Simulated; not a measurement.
# Calculations on AlRu

## 1. Relaxation

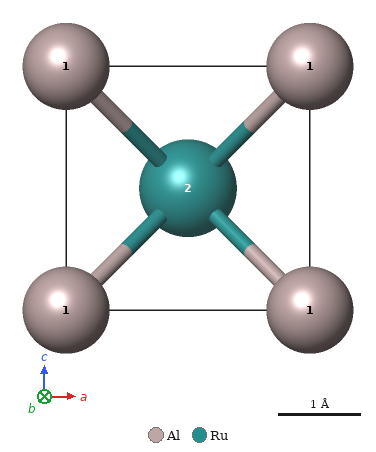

Crystalline AlRu (set up in Pm-3m), before the relaxation. The picture is a ball-and-stick view of the cell of the calculation, seen along the b axis.

The calculation used DFT PBEsol, scalar-relativistic, plane waves, PAW.

Input file:
```yaml
crystal:
  lattice:
    - [2.9916, 0.0, 0.0]
    - [0.0, 2.9916, 0.0]
    - [0.0, 0.0, 2.9916]
  atoms:
    - { symbol: Al, position: [0.0, 0.0, 0.0] }
    - { symbol: Ru, position: [0.5, 0.5, 0.5] }
basis:
  ecutwfc: 420
kpoints:
  mp_grid: { grid: [14, 14, 14] }
hamiltonian:
  xc: pbesol
scf:
  occupations: { method: gaussian, width: 0.1 }
output:
  forces: true
  stress: true
  eigenvalues: true
relax:
  adjacent_minimum: "off"
  f_tol: 0.005
  max_steps: 80
  cell: { stress_tol: 0.05 }
```

Launched with:
```bash
dft run input.yaml --threads 1 --pin off --max-ram 2560MiB --backend cpu --events-out ev --progress --plain --runs-dir out
```

What does the optimiser find from here?

Answer. The atoms keep their places relative to the cell (all moves are under 0.005 Å). The volume changes by −1.5 %, with a = b = c 2.992 → 2.976 Å (−0.5 %). Among the contacts that change: Al1–Ru2 2.591 → 2.578 Å. The space group stays Pm-3m (No. 221). Over 2 accepted moves (3 points after the start) the energy falls by 2.1 meV per atom. All forces vanish by symmetry, so only the cell relaxes. Pressure: −3.26 GPa at the start and −0.02 GPa at the end. The SCF was repeated once at an unchanged geometry on a basis and grid sized afresh for the cell, which shifted the energy by 0.1 meV per atom at most.

## 2. Relaxation

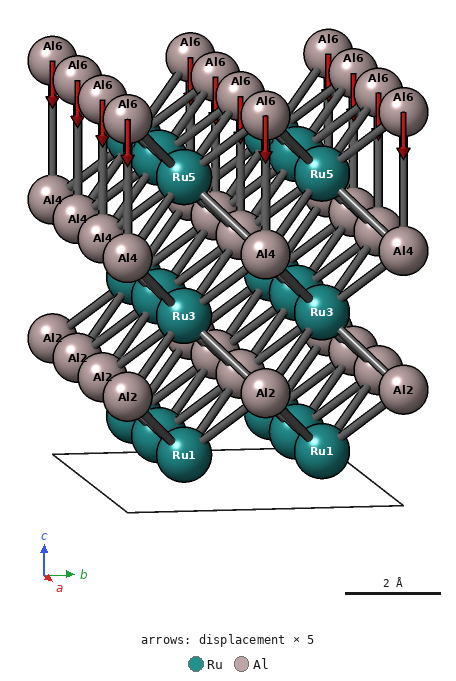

This is a constrained relaxation of a slab of composition AlRu (cut from the Pm-3m phase). The starting structure is drawn; red arrows show the displacements, 5 times their true length.

The picture is a ball-and-stick view of the 3 × 2 repeat of the cell, outlined in the plane, without the vacuum, seen slightly off an axis.

Case: clean slab, lower half held. The slab is the (1 0 0) face of AlRu. 3 atoms are held fixed.

Theory: DFT PBEsol, scalar-relativistic, plane waves, PAW. Settings: plane-wave cutoff 420 eV; k-point mesh 10 × 10 × 1; occupations gaussian; smearing width 0.1 eV; no spin polarisation; dipole correction; atoms relaxed in a fixed cell; force threshold 0.03 eV/Å; at most 70 steps.

**Which element moves most?**

Aluminium: up to 0.21 Å, against 0.02 Å for ruthenium.

**What did the optimiser do to the structure, and how much energy did it gain?**

Over 3 accepted moves (4 points after the start) the energy falls by 0.183 eV per cell of the calculation. Largest force component left free by the constraints: 1.4 eV/Å at the start, 0.014 eV/Å at the end. 1 step only repeated the SCF at the same geometry. Al6 moves most: 0.21 Å along the normal (−c). By element the largest moves are Al 0.21 Å, Ru 0.02 Å. The cell doesn't change. Near-neighbour distances that change, for instance: Al4–Al6 2.976 → 2.788 Å, Ru5–Al6 2.578 → 2.451 Å, Al4–Ru5 2.578 → 2.603 Å, Ru3–Al4 2.578 → 2.566 Å. Bond angles that change, for instance: Ru5–Al6–Ru5 109.5° → 118.4°, Ru5–Al6–Ru5 70.5° → 74.8°.

## 3. Scan

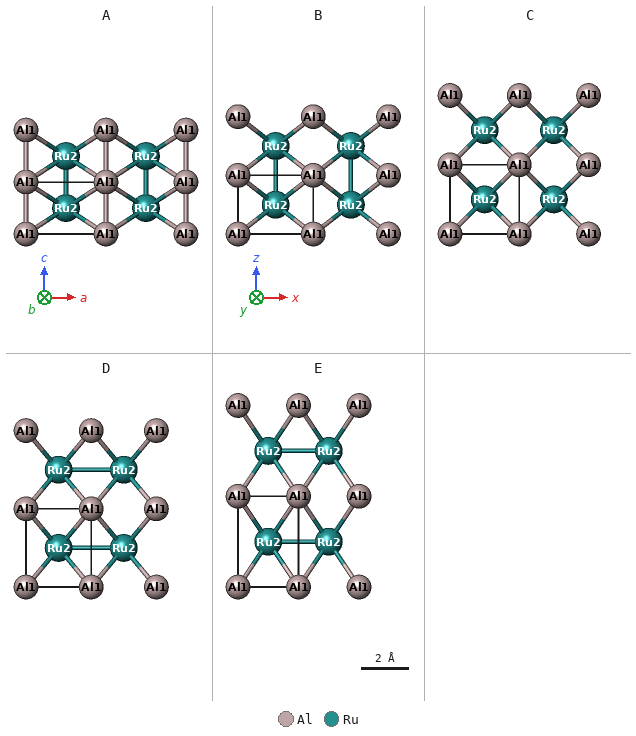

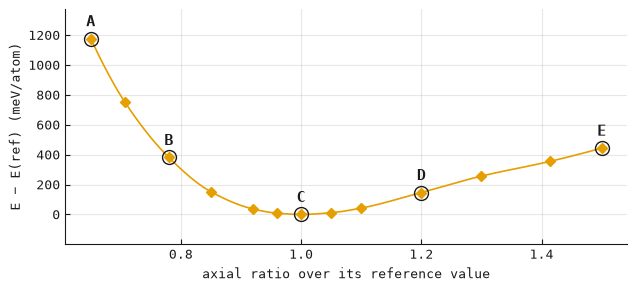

Energy scan for crystalline AlRu (Pm-3m), in which the ratio of the cell's length along z to its lengths across, counted as 1 for the reference, is changed at fixed volume (a tetragonal or Bain path), with the atoms kept at their fractional coordinates. x, y and z are the Cartesian axes of the input. The lettered frames are marked on the plot. Style: ball-and-stick. Shown: the cell of the calculation, repeated 2 × 2 × 2 with one cell outlined, along the b axis.

Computed with DFT PBE, scalar-relativistic, plane waves, PAW. Settings: plane-wave cutoff 420 eV; k-point mesh 18 × 18 × 18; occupations gaussian; smearing width 0.15 eV; no spin polarisation. Energies (free energies at the smearing named) are counted from the cell as listed in its source, which wasn't relaxed.

Q: Read off the main features of the energy profile.

A: The lowest computed point lies at the relative ratio 1.00 (0 meV/atom). The end points stand at 1176 meV/atom (0.65) and 444 meV/atom (1.50). The unrelaxed reference is under a pressure of 2.6 GPa. The distortion takes the space group from Pm-3m to P4/mmm. At the relative ratio 1.50 the cell of the drawing goes a 2.992 → 2.613 Å, b 2.992 → 2.613 Å, c 2.992 → 3.920 Å.

The computed points:

| axial ratio over its reference value | E − E(ref) (meV/atom) |
| --- | --- |
| 0.650 | 1176 |
| 0.707 | 751 |
| 0.780 | 381 |
| 0.850 | 152 |
| 0.920 | 37 |
| 0.960 | 8 |
| 1.000 | 0 |
| 1.050 | 11 |
| 1.100 | 43 |
| 1.200 | 147 |
| 1.300 | 257 |
| 1.414 | 355 |
| 1.500 | 444 |

Wall-clock times, where recorded: PBE single point (13 runs, 2 atoms), 4.8 to 14 s each on one thread of Intel Xeon at 2.7 GHz; PBEsol cell relaxation (2 atoms), 27 s on one thread of Intel Xeon at 2.5 GHz (Skylake/Cascade Lake); PBEsol relaxation (6 atoms), 3.7 min on one thread of Intel Xeon at 2.5 GHz (Skylake/Cascade Lake). Each time covers all that its run computed. The hosts were shared with other jobs. The program was a development build.
